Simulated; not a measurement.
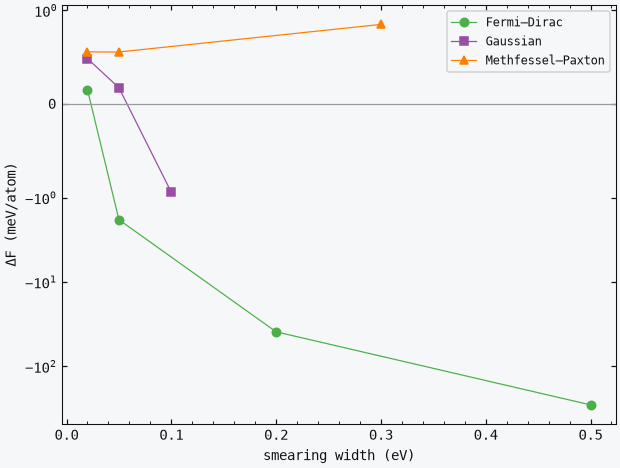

Free energy against smearing width for several smearing schemes.
The run: CoSn₂ (I4/mcm, 6 atoms in the cell), by the program, DFT PBE, scalar-relativistic, plane waves, PAW; cutoff 420 eV, 8×8×8 k-mesh, no spin polarisation.
ΔF is counted from the tetrahedron result.

How far does each scheme shift the free energy at its largest width?

Fermi–Dirac smearing: −290 meV/atom at 0.5 eV. Gaussian smearing: within 1 meV/atom of zero at 0.1 eV. Methfessel–Paxton smearing: within 1 meV/atom of zero at 0.3 eV.

Time and hardware: 11 timed runs behind this (PBE single point) took 7.3 to 41 s of wall time each (median 7.7 s), on one thread of AMD EPYC 7R43 (Zen 3) or AMD EPYC 9R45 (Zen 5). Shared hosts; development build.
